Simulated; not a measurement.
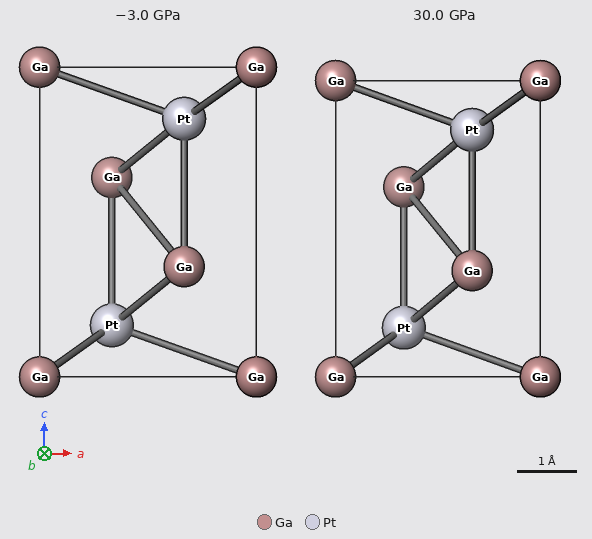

Crystalline Ga3Pt2 (set up in P-3m1), relaxed (cell and atoms) at several target pressures. The picture shows the first and the last member. The picture is a ball-and-stick view of the cell of the calculation, seen along the b axis.

Computed with an electronic-structure code: DFT r2SCAN, scalar-relativistic, plane waves, PAW. (plane-wave cutoff 500 eV; k-point mesh 12 × 12 × 8; occupations gaussian; smearing width 0.1 eV; no spin polarisation; cell and atoms relaxed; force threshold 0.008 eV/Å)

| pressure (GPa) | volume (Å³/atom) | a (Å) | c (Å) |
| --- | --- | --- | --- |
| −3.0 | 16.715 | 4.273 | 5.285 |
| 0.0 | 16.364 | 4.238 | 5.260 |
| 3.0 | ? | ? | ? |
| 8.0 | 15.621 | 4.168 | 5.192 |
| 15.0 | 15.109 | 4.119 | 5.141 |
| 30.0 | 14.266 | 4.036 | 5.057 |

Q: One row is withheld. What does the calculation give there?

A: Murnaghan's form V = V₀(1 + B′P/B₀)^(−1/B′), with V₀ = 16.364 Å³ from the row at zero pressure, fits the other rows with B₀ = 152 GPa and B′ = 5.02 (largest miss 0.007 Å³). At 3.0 GPa it gives 16.364 × (1 + 5.02 × 3.0/152)^(−1/5.02) = 16.059 Å³ per atom. The calculation gives 16.060 Å³/atom (a = 4.209 Å, c = 5.233 Å). The estimate is 0.001 Å³/atom too low. From the first member to the last: Ga–Ga 2.899 → 2.733 Å, Ga–Pt 2.619 → 2.477 Å, Ga–Pt 2.662 → 2.525 Å.

The whole series:

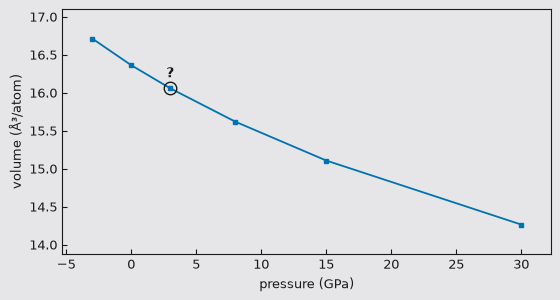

Whether another phase lies lower wasn't checked.

Cost: 6 of the runs behind this (inputs of 5 atoms) needed 4.3 to 8.1 min of wall time each (median 5 min), on one thread of Arm Neoverse V1. For example: r2SCAN cell relaxation, 8.1 min. Launch command: `dft run input.yaml --threads 1 --pin off --max-ram 2560MiB --backend cpu --events-out ev --progress --plain --runs-dir out`. The hosts were shared, and the program was a development build.
